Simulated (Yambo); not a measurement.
System: zincblende InP, space group F-43m (No. 216), 2 atoms in the primitive cell; cubic a = 5.861 Å. Starting point: PBEsol, PseudoDojo 0.4.1 SR PBEsol standard, no spin polarisation, no spin-orbit coupling, 4×4×4 k mesh, 952 eV cutoff, fixed occupations (Yambo). Many-body step: G0W0 with frequency dependence of W plasmon pole, bands in the response 109, bands in the self-energy 109, cutoff of the response matrix 6 Ry and cutoff of exchange and Vxc 70 Ry.

In PBEsol the smallest gap over these k points is 0.61 eV, with direct gaps of 0.61 eV at Γ, 2.38 eV at L and 3.98 eV at X.

What does G0W0 give?

Over the k points that were corrected, the smallest gap goes from 0.61 eV in PBEsol (direct at Γ) to 1.01 eV in G0W0 (direct at Γ), a change of +0.40 eV (+64 %). Counted from the valence top, the lowest empty level moves by +0.40 eV at Γ, +0.41 eV at L and +0.33 eV at X; over the 8 points that were corrected the shifts run from +0.32 to +0.47 eV: a spread of 0.15 eV on a mean of 0.39 eV, so one scissor shift describes this level only roughly. The top filled level also moves against the valence top, by −0.35 eV at X. The quasiparticle weight (renormalisation factor) lies between 0.78 and 0.81 for the top filled and first empty levels.

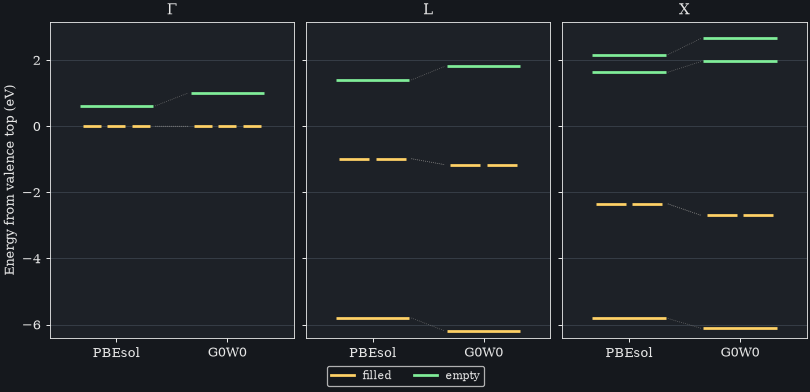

Levels at Γ, L and X in PBEsol and in G0W0, each set counted from its own valence top. Only the states that were corrected are drawn, so degenerate partners can be missing.

| k point | PBEsol direct gap (eV) | G0W0 direct gap (eV) |
| --- | --- | --- |
| Γ | 0.61 | 1.01 |
| L | 2.38 | 2.98 |
| X | 3.98 | 4.65 |

The k mesh is coarse (spacing up to 0.46 Å⁻¹), so the values aren't converged. The potentials hold a filled d shell without the s and p states of that shell, which can shift GW gaps by tenths of an eV, either way. Spin-orbit coupling is left out, which matters for In. Bands, cutoffs and mesh are finite, so these values aren't at the basis limit.

Run time: the Yambo run behind this (2 atoms in its input) took 4.1 min (wall time) on one thread of Arm Neoverse V2. The host was shared with other jobs. The ground-state run before it isn't counted.
